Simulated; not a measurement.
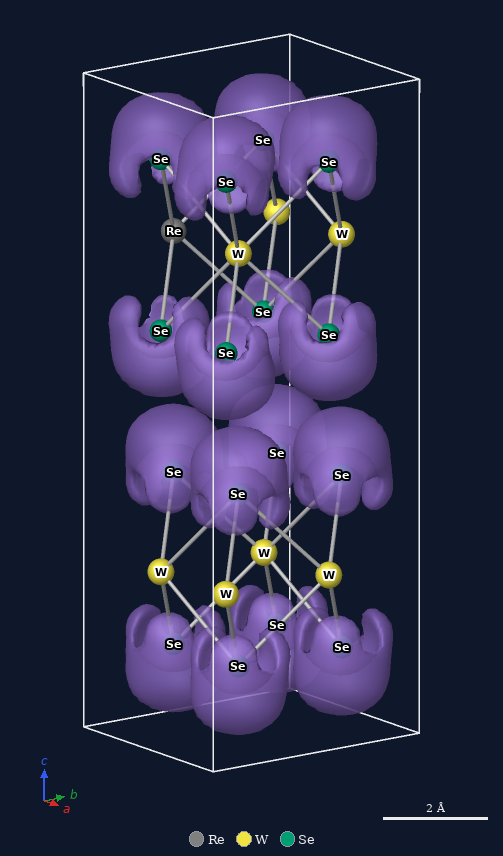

Figure 1: ReW7Se16 (cell charge +1, with a compensating background) (cell with a defect). Isosurface of the ELF at 0.75 (purple), seen slightly off an axis. Only the valence region is drawn (cores and ρ < 0.01 e/Å³ removed). Sticks mark near contacts.

The program warned that a starting moment wasn't kept; spin-polarised, but the moments vanished.

Level of theory: DFT PBE+D3(BJ), scalar-relativistic, plane waves, PAW.

**Identify the bonds, lone pairs and shells in this picture.**

The ELF exceeds this value in 16 regions wrapped around Se (the valence shell of each), counted in one cell of 24 atoms. Any copies at cell faces, edges or corners count once. Profiles from the grid: Re–Se (2.52 Å): the ELF is about 0.55 at the midpoint. W–Se (2.53 Å): the ELF is about 0.55 at the midpoint.

**Does the calculation make it a metal, or give it a gap?**

It is gapped, with a Kohn–Sham gap of 0.53 eV on the k-point mesh (the band edges may lie off the mesh, which would make the gap smaller).

Timing: the PBE+D3(BJ) relaxation behind this (24 atoms in its input) took 91 s on 4 threads of Intel Xeon 6975P-C (Granite Rapids), with a peak memory of 3.1 GiB. Command: `dft run input.yaml --threads 4 --pin off --max-ram 10240MiB --backend cpu --events-out ev --progress --plain --runs-dir out`. The host was shared, and the program was a development build.
